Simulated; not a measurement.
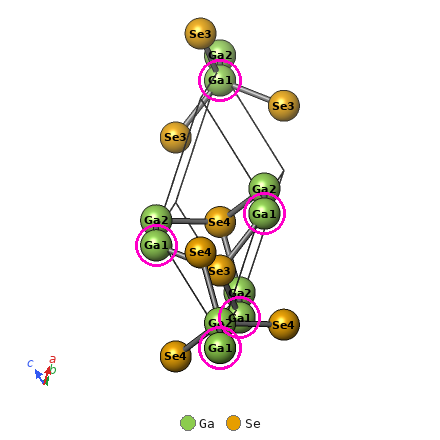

The system is GaSe (R3m, No. 160; 4 atoms in the cell); the picture shows the reference structure. Atom Ga1 is moved over a plane while all other atoms and the cell stay fixed (its periodic images move with it) (x along [0 1 0], y along [2 1 0], z along [0 0 −1] of the conventional cell). First axis: shift of Ga1 along y. Second axis: shift of Ga1 along z. Grid: 5 × 5 points. Points are written as (first, second). Energies are in eV per cell, from the lowest grid point. The reference cell is the one listed in the database, not relaxed at this level. The k-mesh is coarse, so small energy differences aren't converged. Computed with DFT LDA, scalar-relativistic, plane waves, PAW. Settings: cutoff 420 eV, k-mesh 3×3×3 (coarse), gaussian smearing 0.05 eV, no spin polarisation.

Its coordinates:

```xyz
4
Lattice="1.8871 1.0895 8.7047 -1.8871 1.0895 8.7047 0.0000 -2.1790 8.7047" Properties=species:S:1:pos:R:3 pbc="T T T"
Ga    0.0000    0.0000   24.8916
Ga    0.0000    0.0000    1.2133
Se    0.0000    0.0000    6.3282
Se    0.0000    0.0000   11.0730
```

Range: shift of Ga1 along y from −0.450 to 0.450 Å; shift of Ga1 along z from −0.450 to 0.450 Å.

### What landscape does the calculation give?

The lowest grid point is at (0.000 Å, 0.000 Å). The highest grid point, (0.450 Å, −0.450 Å), lies 3.11 eV above the lowest.

| shift of Ga1 along z ↓, shift of Ga1 along y → | −0.450 | −0.225 | 0.000 | 0.225 | 0.450 |
| --- | --- | --- | --- | --- | --- |
| 0.450 | 1.64 | 1.78 | 1.83 | 1.79 | 1.73 |
| 0.225 | 0.54 | 0.43 | 0.39 | 0.46 | 0.76 |
| 0.000 | 0.41 | 0.12 | 0.00 | 0.18 | 0.86 |
| −0.225 | 0.96 | 0.49 | 0.28 | 0.58 | 1.74 |
| −0.450 | 1.92 | 1.25 | 0.96 | 1.39 | 3.11 |

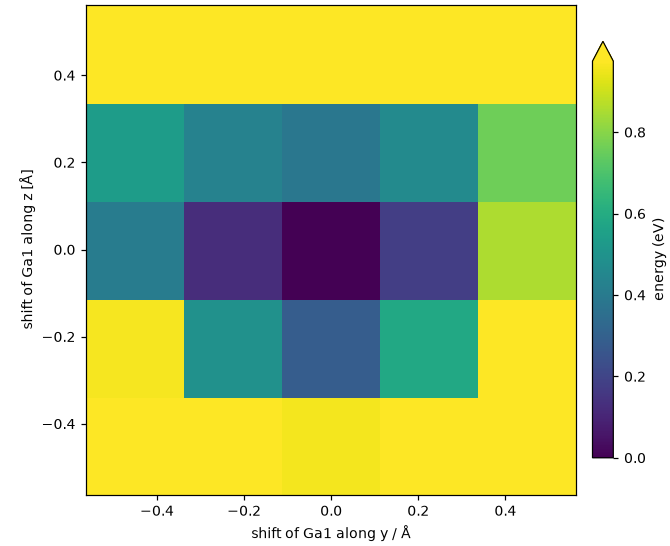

The picture shows one coloured cell a grid point, one colour for all values above the top of the scale.
